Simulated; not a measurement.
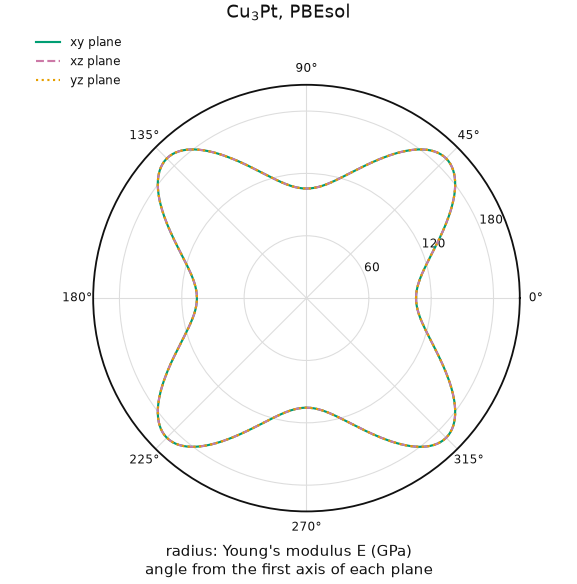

Calculation: elastic stress-strain coefficients at zero temperature from small strains of the given cell, Voigt order xx yy zz yz xz xy, Cartesian axes of the cell vectors; plane waves with PAW datasets, Γ-centred k mesh. Level: PBEsol, no spin polarisation.

wave cutoff 420 eV; k mesh 12×12×12; occupations Fermi–Dirac; smearing width 0.15 eV; ions relaxed; strain amplitude 0.005.

Starting cell:
```xyz
4
Lattice="3.6673 0.0000 0.0000 0.0000 3.6673 0.0000 0.0000 0.0000 3.6673" Properties=species:S:1:pos:R:3 pbc="T T T"
Cu    0.0000    1.8337    1.8337
Cu    1.8337    0.0000    1.8337
Cu    1.8337    1.8337    0.0000
Pt    0.0000    0.0000    0.0000
```

**Figure.** Young's modulus as a function of direction in the xy, xz and yz planes for Cu₃Pt, space group Pm-3m (No. 221).

Over all directions E runs from 105 to 260 GPa, a ratio of 2.5. E is 105 GPa along x, y and z alike, and 260 GPa along the body diagonal x + y + z. The Hill averages are K = 199 GPa and G = 68 GPa, Poisson's ratio 0.35; K/G = 2.93, above Pugh's empirical 1.75, a sign of ductile behaviour in a metal.

Note: metal sensitive to the k mesh.

Time and hardware: the PBEsol elastic-constant run behind this (4 atoms in its input) took 2.2 min of wall time on one thread of Arm Neoverse V2, with a peak memory of 0.77 GiB. Launch command: `dft run input.yaml --threads 1 --pin off --max-ram 3072MiB --backend cpu --events-out ev --progress --plain --runs-dir out`. The host was shared with other jobs. The program was a development build.
